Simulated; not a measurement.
**Ca3PbO: density, localisation and related maps**

Input

```
crystal:
  lattice:
    - [4.847, 0.0, 0.0]
    - [0.0, 4.847, 0.0]
    - [0.0, 0.0, 4.847]
  atoms:
    - { symbol: Ca, position: [0.0, 0.5, 0.5] }
    - { symbol: Ca, position: [0.5, 0.0, 0.5] }
    - { symbol: Ca, position: [0.5, 0.5, 0.0] }
    - { symbol: Pb, position: [0.0, 0.0, 0.0] }
    - { symbol: O, position: [0.5, 0.5, 0.5] }
basis:
  ecutwfc: 500
kpoints:
  mp_grid: { grid: [8, 8, 8] }
hamiltonian:
  xc: r2scan
scf:
  occupations: { method: gaussian, width: 0.03 }
output:
  forces: true
  stress: true
  eigenvalues: true
  write_density: true
  write_potential: true
  elf: true
  volumetric_format: npy
```

Command:

```sh
dft run input.yaml --threads 1 --pin off --max-ram 2560MiB --backend cpu --events-out ev --progress --plain --runs-dir out
```

Below, planes, directions and counts refer to the conventional cell (a = 4.85 Å, b = 4.85 Å, c = 4.85 Å, α = 90.00°, β = 90.00°, γ = 90.00°).

Space group Pm-3m.

The calculation used an electronic-structure code, DFT r2SCAN, scalar-relativistic, plane waves, PAW.

The density is the valence pseudo-density of a PAW calculation; it isn't the true density close to the nuclei.

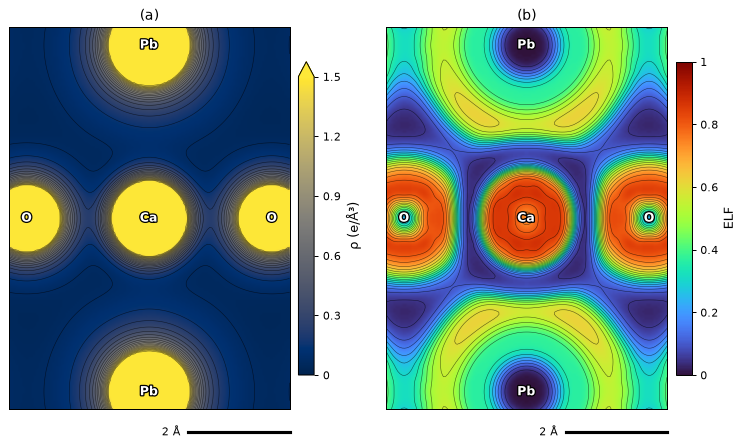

Figure 1. (a) valence electron density; (b) electron localisation function on the (110) plane of the conventional cell.

### Describe what can be read from this map.

- The plane passes through Ca, Pb and O nuclei.
- Ca–O (2.42 Å): ρ is about 0.24 e/Å³ halfway; the ELF peaks at about 0.80 in the valence shell of O, 0.7 Å from its nucleus, and is about 0.05 at the midpoint (a closed-shell, largely ionic contact).
- Ca–Pb (3.43 Å): the density is about 0.13 e/Å³ at the midpoint, with its minimum of 0.11 e/Å³ about 1.5 Å from Ca; the ELF peaks at about 0.55 in the valence shell of Pb, 1.6 Å from its nucleus, and drops to about 0.05 between the two atoms; no localised pair shows between them.
- Between the atoms the lowest density in this plane is 0.05 e/Å³.
- The features right at Ca lie inside the PAW spheres, where the map follows smoothed inner orbitals and isn't to be read closely.

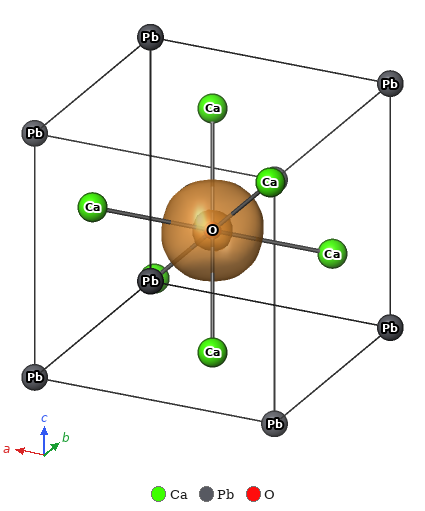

Figure 2. Isosurface of the ELF at 0.7 (orange), seen at an oblique angle. Only the valence region is drawn (cores and ρ < 0.01 e/Å³ removed). Sticks mark near contacts.

### Where are the electrons localised?

The ELF exceeds this value in one region wrapped around O (its valence shell), counted in one cell of 5 atoms. Any copies at cell faces, edges or corners count once.

Timing: a run of the r2SCAN single point behind this (5 atoms in its input) took 18 s on one thread of virtual AMD Turin (Zen 5), with a peak memory of 0.66 GiB. The host was shared with other jobs. The program was a development build.
